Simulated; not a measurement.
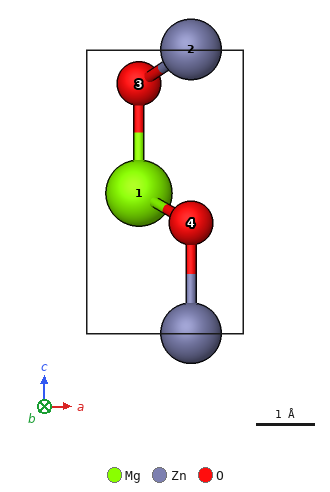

Figure 1. The structure (ball-and-stick view of the cell of the calculation, along the b axis; atoms are numbered from 1 in the order of the input). Near neighbours in the crystal (not all of them lie inside the picture): Mg has 4 O at 1.88 to 1.90 Å; Zn has 4 O at 1.90 to 1.91 Å; O has 1 Mg at 1.90 Å and 3 Zn at 1.90 Å; O has 3 Mg at 1.88 Å and 1 Zn at 1.91 Å.

## Band-structure calculation, with input and output: MgZnO2 (part 1 of 2)

MgZnO2 (4 atoms in the cell), computed with DFT, HSE06, plane waves, PAW, no spin polarisation (unnamed code).

The structure derives from a Materials Project entry. The geometry comes from this level: r2SCAN (a point of a series of strains). It belongs to a series of runs on one base structure; here: hydrostatic strain -4.0%. Figures and captions count atoms from 1; the log counts them from 0 in places.

What the program printed:
```
Warning: output.stress: scf.convergence.dr2_threshold = 1e-7 eV (the SCF's general default) is looser than the 4e-10 eV advised for a printed stress (1e-10 eV for each atom of the cell: 4). What an SCF threshold leaves in a stress goes as its square root, and in the free energy as the threshold itself, and one threshold admits the most on a small cell: of the crystals measured, under no hybrid functional and no lock of the moments, on runs that ended without the residual-converged pass, on stresses that held no estimate of that error, the worst erred by over 100 MPa in a component at 1e-7 eV an atom and by under 5 at 1e-10. Set scf.convergence.dr2_threshold to 4e-10 eV or tighter. The threshold is an SCF's pass mark: one that does not reach it within its budget of iterations ends unconverged, or closes short of it on a stop that the run arms, and scf.convergence.dr2_threshold's page says what that costs each kind of run
Warning: output.stress: scf.exx.energy_threshold = 1e-6 eV is looser than the 4e-8 eV advised for a stress under a hybrid functional (1e-8 eV for each atom of the cell: 4). Every SCF of the exchange loop can meet its threshold on dr2 while the loop round them stops early: no threshold on dr2 bounds what that leaves in the stress. Set scf.exx.energy_threshold to 4e-8 eV or tighter. The threshold is the loop's pass mark: a loop that does not reach it within its budget of cycles ends unconverged, and scf.exx.energy_threshold's page has the law
scf.n_extra_bands = 5 over 17 filled bands (N_el = 34.0): the run solves 22 bands
Engine: dft, aarch64-unknown-linux-gnu
Pseudopotentials: kind: paw
Pseudopotential: Mg, paw, valence charge 10, recommended cutoff 420 eV (normal), Mg.paw
Pseudopotential: Zn, paw, valence charge 12, recommended cutoff 420 eV (normal), Zn.paw
Pseudopotential: O, paw, valence charge 6, recommended cutoff 420 eV (normal), O.paw
Functional definition: HSE06
  parameter a = 0.25
  parameter omega = 0.11/bohr
  exchange = pbe_x - a*pbe_x_sr(omega) + a*exact_x_sr(omega)
  correlation = pbe_c
davidson cushion auto → on  (no smearing: the cushion is to keep the highest requested band from converging to the state above it; pin scf.eigensolver.cushion to override)
Crystal: 4 atoms, lattice volume = 41.810 Å³
Basis set: ecut = 420 eV, 809 PW (Γ), exchange–correlation on 48×48×72 points (8 copies of the dense FFT grid, shifted against one another)
Bands: 22, of which v1, the nominal top of the filled ones, is band 17 counted from 1 (16 counted from 0)
Symmetry: 6 space group operations
Space group: P3m1 (ITA 156), of the structure as read, at distance tolerance 3.5e-5 Å
k-points: 24 of 144 (time reversal used)
Non-local potential: Mg, projectors of the file, l = 0: 3, l = 1: 2, l = 2: 1
Non-local potential: Zn, projectors of the file, l = 0: 2, l = 1: 2, l = 2: 3, l = 3: 1
Non-local potential: O, projectors of the file, l = 0: 2, l = 1: 2, l = 2: 1
PAW form: soft (Blöchl's): semilocal exchange-correlation on the pseudo side does not see the compensation charge
PAW frozen core: Mg, regenerated for the run's functional, and the local potential with it (the file was generated under x = pbe(κ = 0.804, μ = 0.2195149727645171), c = pbe(β = 0.06672455060314922))
PAW frozen core: Zn, regenerated for the run's functional, and the local potential with it (the file was generated under x = pbe(κ = 0.804, μ = 0.2195149727645171), c = pbe(β = 0.06672455060314922))
PAW frozen core: O, regenerated for the run's functional, and the local potential with it (the file was generated under x = pbe(κ = 0.804, μ = 0.2195149727645171), c = pbe(β = 0.06672455060314922))
PAW one-centre angular grid: Mg, 110 points (default); XC on 96 Gauss nodes
PAW one-centre angular grid: Zn, 590 points (default); XC on 64 Gauss nodes
PAW one-centre angular grid: O, 110 points (default); XC on 96 Gauss nodes
Initial density: superposition of atomic densities (neutral atoms: chi_scale 0, normalization atom), corrected by the library's trained network
Initial wavefunctions: pseudopotential atomic-orbital guess
Functional: x = pbe(κ = 0.804, μ = 0.2195149727645171), c = pbe(β = 0.06672455060314922), warm-up for x = pbe(κ = 0.804, μ = 0.2195149727645171) + 0.25 (exact − pbe) at short range (hse, ω = 0.20786987370883472 Å⁻¹), c = pbe(β = 0.06672455060314922); HSE06 as pw.x's `hse` composes it (authors' and Libxc's form: `xc: wpbeh`)
SCF iter   1: F=—  HF=-6380.351622 eV  |F-HF|=—  |Δ(HF+E_count)|=         —  Δρ=2.38e-3  dr2=1.77e-3  ethr=1.77e-3  ⟨swp⟩=9.2  Hψ=2625  notcnv=0
preconditioner: auto → none  [insulator: Δε(μ)=2.151 eV  Ē_g=15.005 eV  n_scr=10 (ndim 8)  ℏωp=29.3 eV  f_vac=0.023]
SCF iter   2: F=—  HF=-6380.351691 eV  |F-HF|=—  |Δ(HF+E_count)|=   6.84e-5  Δρ=1.74e-3  dr2=7.59e-4  ethr=5.20e-6  ⟨swp⟩=4.3  Hψ=1979  notcnv=0  defer=1
iter 3 solved again at ethr=9.39e-8 eV; its pass at ethr=2.23e-6 eV (dr2=3.19e-5 eV) is discarded
SCF iter   3: F=-6380.351386 eV  HF=-6380.351399 eV  |F-HF|=1.33e-5  |Δ(HF+E_count)|=   2.92e-4  Δρ=4.41e-4  dr2=3.19e-5  ethr=9.39e-8  ⟨swp⟩=2.1  Hψ=2703  notcnv=0
SCF 1 stopped early in 3 iterations: F = -6380.351386 eV  dr2 = 3.19e-5
  greatest PAW one-centre occupation: 1.000 electrons in one spin orbital (limit 2), on the Mg atom at site 0 (counted from 0), in its partial waves of l = 0
Initial density: handed on by an earlier stage of this run
Initial wavefunctions: those handed on with the density
Functional: x = pbe(κ = 0.804, μ = 0.2195149727645171) + 0.25 (exact − pbe) at short range (hse, ω = 0.20786987370883472 Å⁻¹), c = pbe(β = 0.06672455060314922); HSE06 as pw.x's `hse` composes it (authors' and Libxc's form: `xc: wpbeh`)
Exchange kernel: α = 0.2500, screened, ω = 0.2079 Å⁻¹, Wigner–Seitz truncation, v(0) = 1043.4441 eV·Å³, q-mesh 6×6×4, nearest image of the exchange supercell L = 18.79 Å, pair-density grid 15×15×24, without the augmentation charges, whose exchange is taken in its separable form by FFT convolution over the k-point mesh (sized by the pseudopotential files, 20×20×36 at the most), smooth part of the exact exchange by density-matrix convolution
Frozen-core exchange: fock
SCF iter   1: F=—  HF=-6380.554015 eV  |F-HF|=—  |Δ(HF+E_count)|=         —  Δρ=2.06e-2  dr2=9.70e-2  ethr=9.37e-7  ⟨swp⟩=7.0  Hψ=2768  notcnv=0
preconditioner: auto → none  [insulator: Δε(μ)=4.027 eV  Ē_g=17.841 eV  n_scr=10 (ndim 8)  ℏωp=29.3 eV  f_vac=0.023]
SCF iter   2: F=—  HF=-6380.523954 eV  |F-HF|=—  |Δ(HF+E_count)|=   3.01e-2  Δρ=4.07e-3  dr2=5.55e-3  ethr=9.37e-7  ⟨swp⟩=5.0  Hψ=2244  notcnv=0
SCF iter   3: F=—  HF=-6380.533171 eV  |F-HF|=—  |Δ(HF+E_count)|=   9.22e-3  Δρ=4.80e-3  dr2=4.68e-3  ethr=9.37e-7  ⟨swp⟩=4.1  Hψ=2089  notcnv=0
SCF iter   4: F=—  HF=-6380.532365 eV  |F-HF|=—  |Δ(HF+E_count)|=   8.06e-4  Δρ=1.81e-3  dr2=6.12e-4  ethr=9.37e-7  ⟨swp⟩=4.0  Hψ=1760  notcnv=0
SCF iter   5: F=—  HF=-6380.533075 eV  |F-HF|=—  |Δ(HF+E_count)|=   7.11e-4  Δρ=8.04e-4  dr2=1.51e-4  ethr=9.37e-7  ⟨swp⟩=3.2  Hψ=1429  notcnv=0
SCF iter   6: F=—  HF=-6380.533009 eV  |F-HF|=—  |Δ(HF+E_count)|=   6.63e-5  Δρ=1.96e-4  dr2=1.96e-5  ethr=4.27e-7  ⟨swp⟩=3.8  Hψ=1549  notcnv=0
SCF iter   7: F=-6380.533006 eV  HF=-6380.533005 eV  |F-HF|=1.19e-6  |Δ(HF+E_count)|=   4.26e-6  Δρ=3.81e-5  dr2=7.60e-7  ethr=4.00e-8  ⟨swp⟩=3.0  Hψ=1359  notcnv=0
SCF 2 stopped early in 7 iterations: F = -6380.533006 eV  dr2 = 7.60e-7
  Residual-converged pass: ⟨swp⟩=4.0  Hψ=1657  notcnv=0  max |occ|·‖R‖ = 6.5e-6 eV (tolerance 6.7e-6 eV)  dr2=7.52e-7  dr2_onsite=7.29e-8  max |Δocc| = 0.0e0
  greatest PAW one-centre occupation: 1.000 electrons in one spin orbital (limit 2), on the Mg atom at site 0 (counted from 0), in its partial waves of l = 1
hybrid outer 1: dexx = +1.445e-2 eV, tail = 8.52e-5 eV
Exchange kernel: α = 0.2500, screened, ω = 0.2079 Å⁻¹, Wigner–Seitz truncation, v(0) = 1043.4441 eV·Å³, q-mesh 6×6×4, nearest image of the exchange supercell L = 18.79 Å, pair-density grid 15×15×24, without the augmentation charges, whose exchange is taken in its separable form by FFT convolution over the k-point mesh (sized by the pseudopotential files, 20×20×36 at the most), smooth part of the exact exchange by density-matrix convolution
Frozen-core exchange: fock
SCF iter   1: F=—  HF=-6380.532348 eV  |F-HF|=—  |Δ(HF+E_count)|=         —  Δρ=1.23e-4  dr2=4.81e-6  ethr=1.25e-6  ⟨swp⟩=2.9  Hψ=1216  notcnv=0
preconditioner: auto → none  [insulator: Δε(μ)=3.928 eV  Ē_g=17.652 eV  n_scr=10 (ndim 8)  ℏωp=29.3 eV  f_vac=0.033]
SCF iter   2: F=—  HF=-6380.532349 eV  |F-HF|=—  |Δ(HF+E_count)|=   2.17e-7  Δρ=2.69e-5  dr2=3.31e-7  ethr=1.04e-8  ⟨swp⟩=4.0  Hψ=1840  notcnv=0
SCF iter   3: F=—  HF=-6380.532349 eV  |F-HF|=—  |Δ(HF+E_count)|=   9.29e-7  Δρ=1.86e-5  dr2=1.02e-7  ethr=5.49e-10  ⟨swp⟩=4.2  Hψ=1703  notcnv=0
SCF iter   4: F=—  HF=-6380.532349 eV  |F-HF|=—  |Δ(HF+E_count)|=   2.43e-8  Δρ=3.39e-6  dr2=6.70e-9  ethr=2.66e-10  ⟨swp⟩=3.0  Hψ=1362  notcnv=0
SCF iter   5: F=—  HF=-6380.532349 eV  |F-HF|=—  |Δ(HF+E_count)|=   2.45e-8  Δρ=4.54e-6  dr2=6.92e-9  ethr=8.14e-12  ⟨swp⟩=4.6  Hψ=1811  notcnv=0  defer=3
SCF iter   6: F=-6380.532349 eV  HF=-6380.532349 eV  |F-HF|=6.93e-10  |Δ(HF+E_count)|=   1.74e-9  Δρ=1.45e-6  dr2=7.99e-10  ethr=8.14e-12  ⟨swp⟩=3.3  Hψ=1599  notcnv=0
SCF 3 converged in 6 iterations: F = -6380.532349 eV  dr2 = 7.99e-10
  Residual-converged pass: ⟨swp⟩=3.0  Hψ=1227  notcnv=0  max |occ|·‖R‖ = 6.2e-7 eV (tolerance 6.3e-7 eV)  dr2=8.02e-10  dr2_onsite=4.15e-11  max |Δocc| = 0.0e0
```

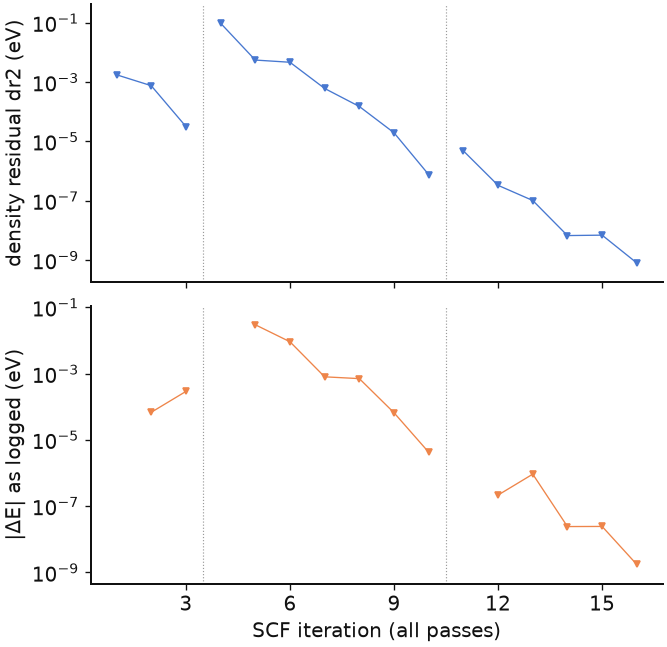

Figure 2. Convergence of the self-consistent field: density residual dr2 and size of the energy change against the SCF iteration. The run starts with a semilocal functional; after that each stretch between dotted lines is one SCF of the hybrid functional between two exact rebuilds of the exchange operator by the outer loop. Early passes are stopped at a loose threshold. The passes take 3, 7 and 6 iterations.

```
hybrid outer 2: dexx = +9.491e-7 eV, tail = 2.52e-8 eV, Δε = 5.09e-3 eV (about 1.34e-4 eV left of the loop's levels), ΔF = 3.76e-3 eV/Å (tail 7.06e-4)
NSCF: frozen V_eff on 6 k-points
hybrid SCF converged: 2 outer / 13 inner (+3 warm-up), last move |dexx| = 9.49e-7 eV, tail = 2.52e-8 eV
Stability not checked: this state was not tested for a lower state beside it, because the functional holds exact exchange (a hybrid, or Hartree-Fock), whose exchange loop this test does not read (fock_operator; see scf.lower_state_search)
Free energy (F): -6380.532349 eV
Frozen-core exchange: fock
Harris-Foulkes:  -6380.532349 eV  (|F-HF|=6.93e-10)
Internal energy: -6380.532349 eV  (E = F + TS)
E sigma→0 (E₀):  -6380.532349 eV
Fermi energy:    6.751361 eV
--- Per-component energies (eV) ---
  E_band       = -336.281341
  E_kinetic    = 569.462798
  E_local      = -3723.098068  (includes V_loc(G=0)·N_el)
  E_nonlocal   = 812.746360
  E_hartree    = 1442.301922
  E_xc         = -253.364052
  E_vxc        = -225.068517  (∫ρ·V_xc dr)
  E_exx        = -133.608929  (= α·E_x^exact, valence–valence)
  E_paw        = -2373.020236  (= ΣΔE_a)
  E_vpaw       = -387.714567  (= ΣTr[D̂ρ^β])
  E_aug_tail   = 0.004577  (compensation charges beyond the density's cutoff)
  E_ewald      = -2722.509187
  E_core_change = 0.552466  (= ΣΔE_core)
  E_smearing   = -0.000000  (= −TS)
  E_closure    = 0.000000  (closes the sum)
  Σ components = -6380.532349   (vs F -6380.532349, Δ=0.00e0)
--- Forces (eV/Å), atoms counted from 1 ---
  atom   1  Mg    -0.00000000     0.00000000     0.02742994
  atom   2  Zn     0.00000000     0.00000000    -0.02975880
  atom   3  O     -0.00000000    -0.00000000    -0.02956676
  atom   4  O      0.00000000    -0.00000000     0.03161851
  max |Σ_I F_I| component: 2.77e-4 eV/Å
--- Stress (GPa, compression-positive) ---
       23.259971      -0.000000       0.000000
       -0.000000      23.259971       0.000000
        0.000000       0.000000      20.945866
  P = ⅓ Tr σ = 22.4886 GPa (224.886 kbar)
--- Band table (eV; the first three rows and the last of 24) ---
```

Time and hardware: the HSE06 single point behind this (4 atoms in its input) needed 29 s of wall time on 4 threads of Arm Neoverse V1, with a peak memory of 1.3 GiB. Launch command: `dft run input.yaml --threads 4 --pin off --max-ram 4608MiB --backend cpu --events-out ev --progress --plain --runs-dir out`. The host was shared, and the unnamed code was a development build.
